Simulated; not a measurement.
Al2O3: several calculations on one system

Part 1: Relaxation

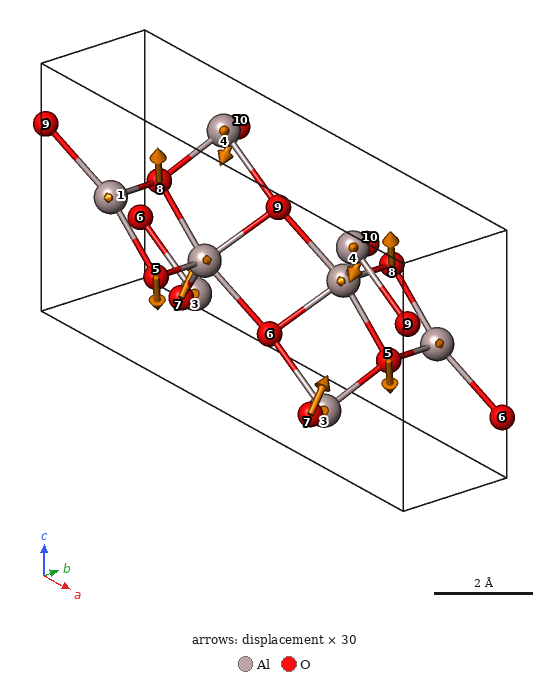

This is a relaxation of a crystal of Al2O3 (set up in C2/c). The starting structure is drawn; orange arrows show the displacements (the part carried along by the change of the cell is left out), 30 times their true length.

Style: ball-and-stick. Shown: the conventional cell (2 times the calculation's cell), slightly off an axis. Lengths and directions refer to the drawn axes.

Method: DFT LDA, scalar-relativistic, plane waves, PAW.

Input file:
```yaml
crystal:
  lattice:
    - [4.4334771845, -2.8698963189, 0.0]
    - [4.4334771845, 2.8698963189, 0.0]
    - [-2.1885524425, 0.0, 4.657856567]
  atoms:
    - { symbol: Al, position: [0.072749, 0.257976, 0.581043] }
    - { symbol: Al, position: [0.927251, 0.742024, 0.418957] }
    - { symbol: Al, position: [0.257976, 0.072749, 0.081043] }
    - { symbol: Al, position: [0.742024, 0.927251, 0.918957] }
    - { symbol: O, position: [0.180622, 0.392686, 0.354953] }
    - { symbol: O, position: [0.042642, 0.957358, 0.25] }
    - { symbol: O, position: [0.607314, 0.819378, 0.145047] }
    - { symbol: O, position: [0.819378, 0.607314, 0.645047] }
    - { symbol: O, position: [0.957358, 0.042642, 0.75] }
    - { symbol: O, position: [0.392686, 0.180622, 0.854953] }
basis:
  ecutwfc: 420
kpoints:
  mp_grid: { grid: [6, 6, 6] }
hamiltonian:
  xc: lda
scf:
  occupations: { method: gaussian, width: 0.02 }
output:
  forces: true
  stress: true
  eigenvalues: true
  write_density: true
  write_potential: true
  elf: true
  volumetric_format: npy
relax:
  adjacent_minimum: "off"
  f_tol: 0.005
  max_steps: 80
  cell: { stress_tol: 0.05 }
```

Command:
```bash
dft run input.yaml --threads 2 --pin off --max-ram 5120MiB --backend cpu --events-out ev --progress --plain --runs-dir out
```

Q: Which element moves most?

A: Oxygen: up to 0.032 Å, against 0.006 Å for aluminium.

Q: Describe the change and its energy.

A: The largest moves relative to the cell, 0.032 Å, are those of O5, O7, O8 and O10. O5 goes roughly along [0 2 −3]. By element the largest moves are O 0.032 Å, Al 0.006 Å. Cell: a 8.867 → 8.660 Å (−2.3 %), b 5.740 → 5.690 Å (−0.9 %), c 5.146 → 5.049 Å (−1.9 %), β 115.2° → 114.2°. Volume −4.3 %. Some distances before and after: Al1–O9 2.018 → 1.963 Å, Al1–O5 1.892 → 1.864 Å, Al1–O8 1.778 → 1.755 Å, Al1–O10 1.776 → 1.754 Å. The space group stays C2/c (No. 15). Over 7 accepted moves (9 points after the start) the energy falls by 13.1 meV per atom. Largest force component: 0.33 eV/Å at the start, 0.0027 eV/Å at the end. The pressure goes from −7.32 to −0.03 GPa. The SCF was repeated twice at an unchanged geometry on a basis and grid sized afresh for the cell, which shifted the energy by 2.1 meV per atom at most. Cost: 58 s on 2 threads of Oxide Virtual Turin-like Processor (Zen 5), on a shared host, peak memory 0.54 GiB.

Part 2: Scan

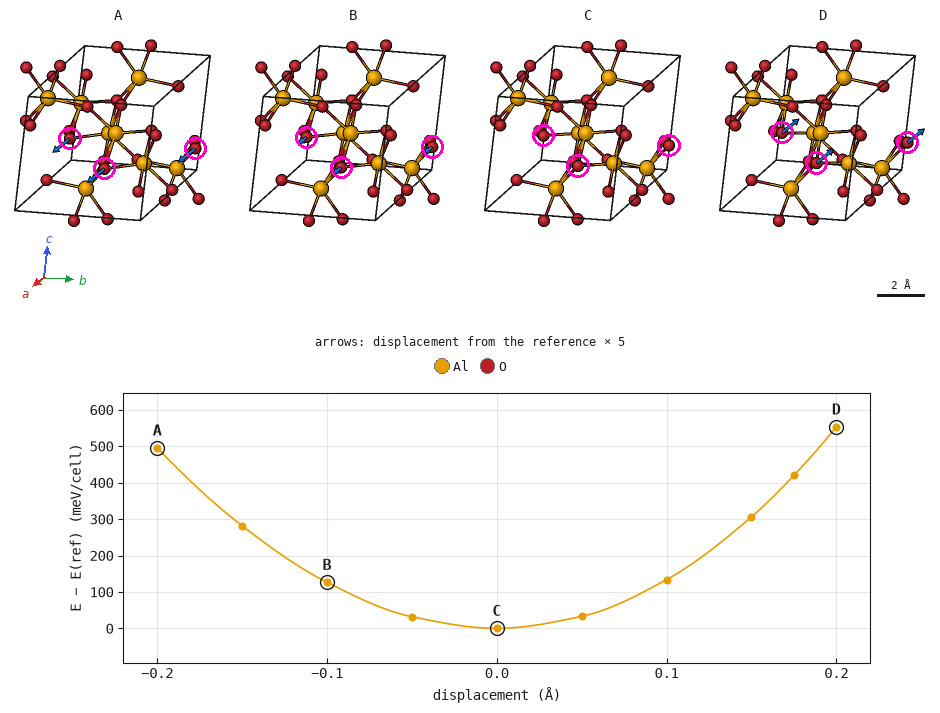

Solid Al2O3 (C2/c): an O atom (one in each cell of 10 atoms) is moved towards the nearest copy of atom 8 (O) at 2.459 Å, all else fixed. The lettered frames are marked on the plot. A ball-and-stick model of the conventional cell (2 times the calculation's cell), seen slightly off an axis. The ringed atoms are those of the scanned coordinate. Blue arrows: displacements from the reference. Lengths and directions refer to the drawn axes.

Method: DFT LDA, scalar-relativistic, plane waves, PAW. Set-up: plane-wave cutoff 420 eV; k-point mesh 6 × 6 × 6; occupations gaussian; smearing width 0.05 eV; no spin polarisation. Energies (free energies at the smearing named) are counted from the relaxed crystal.

**What does the scan show?**

The lowest computed point lies at the displacement 0.00 Å (0 meV/cell). At the ends of the scan the energy is 495 meV/cell (−0.20 Å) and 553 meV/cell (0.20 Å). The curvature at zero is about 26 eV/Å². The well is nearly symmetric. At the highest point the shortest interatomic distance is 1.63 Å, against 1.75 Å in the reference. The distortion takes the space group from C2/c to P1.

Part 3: Scan

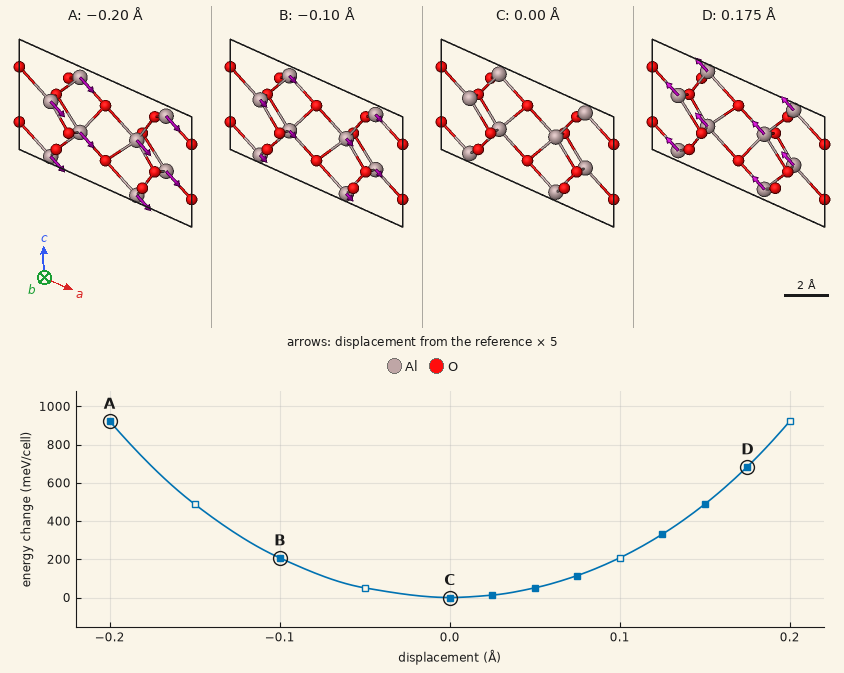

Energy scan for solid Al2O3 (C2/c), in which the whole Al sublattice is shifted rigidly, towards the nearest copy of atom 9 (O) at 1.963 Å, all else fixed. The lettered frames are marked on the plot. Hollow markers are points alike by symmetry, not computed again. The picture is a ball-and-stick view of the conventional cell (2 times the calculation's cell), seen along the b axis. Purple arrows: displacements from the reference. Lengths and directions refer to the drawn axes.

All numbers below come from DFT LDA, scalar-relativistic, plane waves, PAW. (plane-wave cutoff 420 eV; k-point mesh 6 × 6 × 6; occupations gaussian; smearing width 0.05 eV; no spin polarisation). Energies (free energies at the smearing named) are counted from the relaxed crystal.

Q: What does the scan show?

A: The lowest computed point lies at the displacement 0.00 Å (0 meV/cell). At the ends of the scan the energy is 922 meV/cell (−0.20 Å) and 922 meV/cell (0.20 Å). The curvature at zero is about 40 eV/Å² per cell. The well is symmetric. At the highest point the shortest interatomic distance is 1.67 Å, against 1.75 Å in the reference. The distortion takes the space group from C2/c to P1.

The computed points:

```
displacement (Å)  energy change (meV/cell)
          −0.200                       922
          −0.150                       488
          −0.100                       207
          −0.050                        50
           0.000                         0
           0.025                        13
           0.050                        50
           0.075                       115
           0.100                       207
           0.125                       331
           0.150                       488
           0.175                       684
           0.200                       922
```

Points that are alike by symmetry were computed once.
